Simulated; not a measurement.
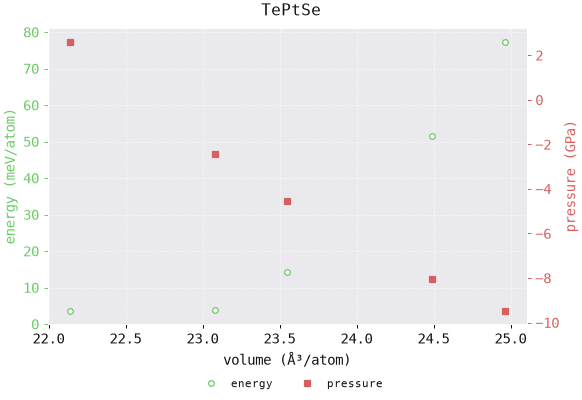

The picture above shows the energy and pressure against volume for TePtSe, space group P3m1 (No. 156).

Cell as given: a = 3.908 Å, b = 3.908 Å, c = 5.342 Å, α = 90.00°, β = 90.00°, γ = 120.00°; 3 atoms.

Computed with an electronic-structure code: plane-wave DFT, no spin polarisation; energies at scaled volumes of the given cell, shape and fractions fixed, counted from the fit's minimum, third-order Birch-Murnaghan fit. Level: LDA.

| setting | value |
| --- | --- |
| k mesh | 8×8×5 |
| occupations | Fermi–Dirac |
| smearing width | 0.05 eV |
| potentials | built-in PAW |
| wave cutoff | 420 eV |
| density cutoff | 1680 eV |

The points at volume 22.61 Å³/atom and 24.02 Å³/atom are left out of the plot. What values does the calculation give there?

```csv
volume (Å³/atom),energy (meV/atom),pressure (GPa)
22.61,0.01,-0.08
24.02,30.28,-6.40
```

Limits of the calculation: spin-orbit coupling left out, heavy elements; the atomic fractions, and in a volume scan the shape, are frozen while scaling, which makes layered, chain and framework solids too stiff.

Run time: the LDA equation of state behind this (3 atoms in its input) took 24 s on 2 threads of Intel Xeon Platinum 8375C (Ice Lake). The host was shared with other jobs. The program was a development build.
